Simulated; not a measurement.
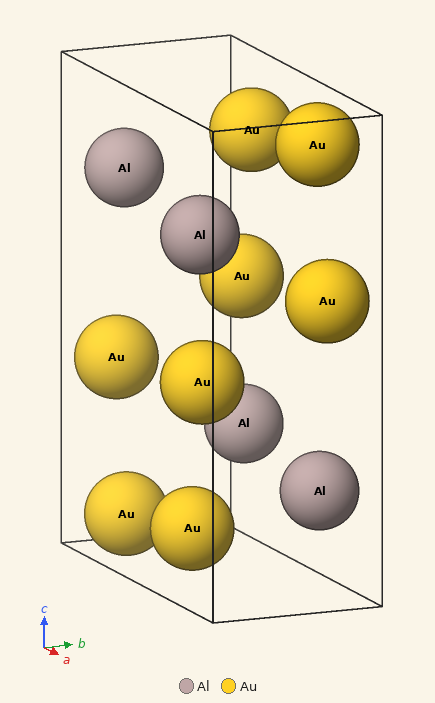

An orthographic spheres-only view of the structure, slightly off an axis. One conventional unit cell is outlined, and atoms on its boundary appear in each equivalent place.

Find the formula by counting the atoms in the cell.

Answer. AlAu₂. The cell holds 4 Al, 8 Au, counting shared atoms by their share.

To which lattice type does it belong?

Answer. Primitive orthorhombic.

Give the space group.

Answer. Pnma (No. 62), with Al on 4c, Au on 4c and Au on 4c.

Starting structure: a structure listed in the Materials Project. The geometry was optimised with DFT PBE, scalar-relativistic, plane waves, PAW.

The PBE cell relaxation behind this (12 atoms in its input) took 8.2 min on one thread of Intel Xeon Platinum 8375C (Ice Lake), with a peak memory of 1.3 GiB. The host was shared with other jobs. The program was a development build.
